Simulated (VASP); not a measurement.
The cell of K$_{2}$TiCl$_{6}$ in space group Fm-3m. Origin of the cell: an entry of the Crystallography Open Database, as set up for an electronic-structure calculation.

```cif
data_structure
_symmetry_space_group_name_H-M 'P 1'
_symmetry_Int_Tables_number 1
_cell_length_a 9.7920
_cell_length_b 9.7920
_cell_length_c 9.7920
_cell_angle_alpha 90.000
_cell_angle_beta 90.000
_cell_angle_gamma 90.000
_cell_volume 938.89
loop_
_atom_site_label
_atom_site_type_symbol
_atom_site_fract_x
_atom_site_fract_y
_atom_site_fract_z
_atom_site_occupancy
Ti1 Ti 0.00000 0.00000 0.00000 1
K1 K 0.25000 0.25000 0.75000 1
K2 K 0.25000 0.75000 0.75000 1
Cl1 Cl 0.00000 0.00000 0.76000 1
Cl2 Cl 0.50000 0.00000 0.74000 1
Cl3 Cl 0.50000 0.26000 0.00000 1
Cl4 Cl 0.76000 0.00000 0.00000 1
Cl5 Cl 0.50000 0.74000 0.00000 1
Cl6 Cl 0.24000 0.00000 0.00000 1
Ti2 Ti 0.00000 0.50000 0.50000 1
K3 K 0.25000 0.75000 0.25000 1
K4 K 0.25000 0.25000 0.25000 1
Cl7 Cl 0.00000 0.50000 0.26000 1
Cl8 Cl 0.50000 0.50000 0.24000 1
Cl9 Cl 0.50000 0.76000 0.50000 1
Cl10 Cl 0.76000 0.50000 0.50000 1
Cl11 Cl 0.50000 0.24000 0.50000 1
Cl12 Cl 0.24000 0.50000 0.50000 1
Ti3 Ti 0.50000 0.00000 0.50000 1
K5 K 0.75000 0.25000 0.25000 1
K6 K 0.75000 0.75000 0.25000 1
Cl13 Cl 0.50000 0.00000 0.26000 1
Cl14 Cl 0.00000 0.00000 0.24000 1
Cl15 Cl 0.00000 0.26000 0.50000 1
Cl16 Cl 0.26000 0.00000 0.50000 1
Cl17 Cl 0.00000 0.74000 0.50000 1
Cl18 Cl 0.74000 0.00000 0.50000 1
Ti4 Ti 0.50000 0.50000 0.00000 1
K7 K 0.75000 0.75000 0.75000 1
K8 K 0.75000 0.25000 0.75000 1
Cl19 Cl 0.50000 0.50000 0.76000 1
Cl20 Cl 0.00000 0.50000 0.74000 1
Cl21 Cl 0.00000 0.76000 0.00000 1
Cl22 Cl 0.26000 0.50000 0.00000 1
Cl23 Cl 0.00000 0.24000 0.00000 1
Cl24 Cl 0.74000 0.50000 0.00000 1
```

Take as void every point where the procrystal density (the sum of the densities of spherically averaged neutral Hartree-Fock atoms) is below 0.01 e/bohr³. What do the voids look like?

The voids take about 43 % of the cell (400 Å³ of 938.9 Å³) and are bounded by about 780 Å² of surface per cell. Where they connect, they form a three-dimensional network.

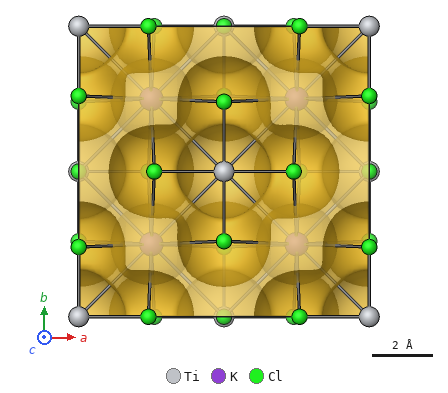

The voids drawn in 1×1×1 cells, view along the c axis. Pale faces close the region where the drawn box cuts it.

Timing: the PBE single point behind this (9 atoms in its input) took 7.8 min on one MPI rank of AMD EPYC 7R43 (Zen 3). Command: `mpirun -np 1 vasp_std > vasp.out`. The host was shared with other jobs, which can slow a run.
